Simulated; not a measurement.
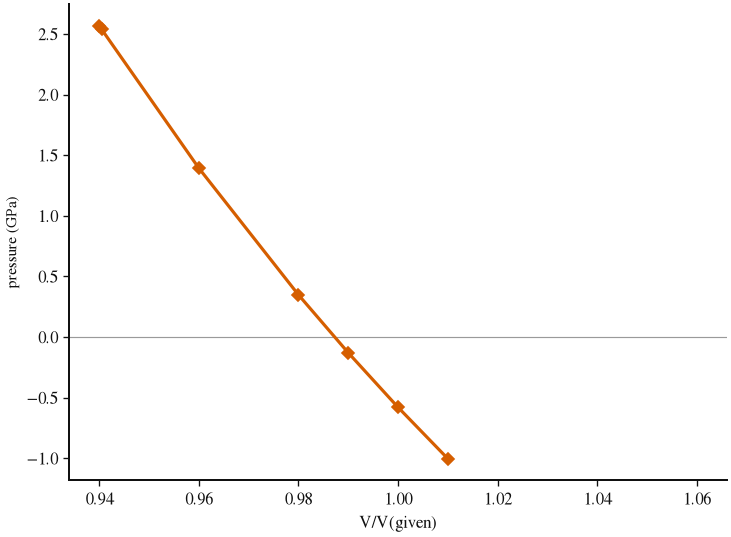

The plot gives the computed pressure against V/V(given) for InSb, space group F-43m (No. 216).

Starting cell:
```
CELL_PARAMETERS angstrom
0.00000 3.23910 3.23910
3.23910 0.00000 3.23910
3.23910 3.23910 0.00000
ATOMIC_POSITIONS crystal
In 0.00000 0.00000 0.00000
Sb 0.75000 0.75000 0.75000
```

Calculation: periodic Kohn-Sham DFT of a crystal at fixed atoms, scaled to the stated factor times the given cell; pressure positive in compression. Level: LDA.

method all-electron PAW; relativity scalar; k mesh 10×10×10; occupations Fermi–Dirac; smearing width 0.03 eV; nucleus Gaussian.

V(given) is 33.98 Å³/atom.

The points at V/V(given) 1.0200, 1.0400 and 1.0600 are left out of the plot. What values does the calculation give there?

| V/V(given) | pressure (GPa) |
| --- | --- |
| 1.0200 | −1.404 |
| 1.0400 | −2.135 |
| 1.0600 | −2.784 |

Limits of the calculation: no spin-orbit coupling on heavy atoms.

Time and hardware: 10 timed runs behind this (inputs of 2 atoms) needed 10 to 23 s of wall time each (median 12 s), on one thread of Arm Neoverse V1. The hosts were shared, and the program was a development build.
